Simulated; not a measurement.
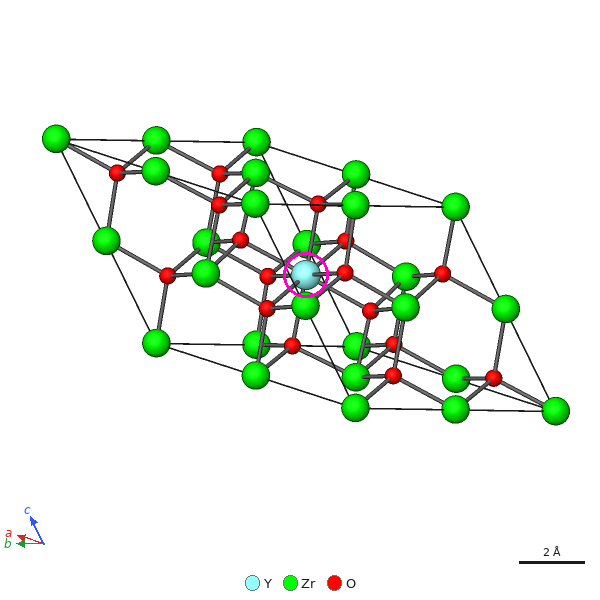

This ball-and-stick model is shown from a general direction. The parallelepiped is the supercell. The host is ZrO2, in a cell of 24 sites, and the cell carries a charge of +1. A ring marks the defect's site.

**Spot the defect.**

Yttrium on a zirconium site (a substitutional impurity). It is bonded to eight O in a cubic arrangement at about 2.3 Å. Some metal-metal contacts may not be counted.

The atoms were relaxed in the host's cell with DFT PBE, scalar-relativistic, plane waves, PAW.

The PBE relaxation behind this took 48 s of wall time on 4 threads of Intel Xeon Platinum 8259CL (Skylake/Cascade Lake). Shared machine; development build.
